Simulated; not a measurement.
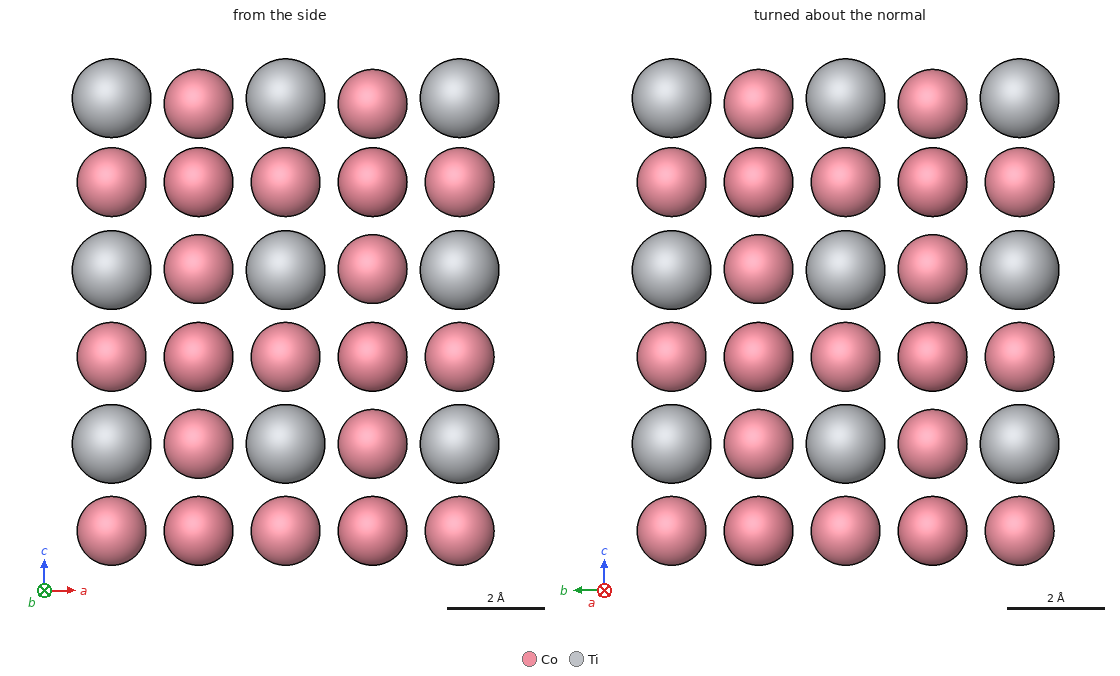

A spheres-only picture of a periodic slab, seen from the side and turned about the normal. The surface normal points up in side views; the vacuum is left out. 2×2 cells are drawn in the plane, with atoms at the edges repeated.

The cell holds 3 Ti, 9 Co. The slab was cut from bulk TiCo3 (Pm-3m).

Question: How is each face terminated?

Answer: The top face ends in Co and Ti, the bottom face in Co. The faces differ, so the slab can carry a dipole.

Question: How far does the slab extend along the normal?

Answer: About 9 Å from the lowest to the highest atom.

Question: What is the order of the atomic planes, starting from the top?

Answer: Six planes: TiCo / Co / TiCo / Co / TiCo / Co.

Question: Which (hkl) is this?

Answer: (1 0 0).

Electronic-structure method: DFT PBE, scalar-relativistic, plane waves, PAW. Parameters: plane-wave cutoff 420 eV, an 8×8×1 k-point grid, Gaussian smearing of 0.1 eV, collinear spins.

Question: Estimate the work function for the two faces.

Answer: 4.37 eV on both faces.

Starting structure: a structure as deposited in the Crystallography Open Database, from which, or from its relaxed cell, a slab was cut. The atoms were relaxed in a fixed cell with DFT PBE, scalar-relativistic, plane waves, PAW, but for six held in place.

Run time: a run of the PBE relaxation behind this (12 atoms in its input) took 2.3 min of wall time on 4 threads of Intel Xeon 6975P-C (Granite Rapids), with a peak memory of 1.7 GiB. Command: `dft run input.yaml --threads 4 --pin off --max-ram 10240MiB --backend cpu --events-out ev --progress --plain --runs-dir out`. The host was shared with other jobs. The program was a development build.
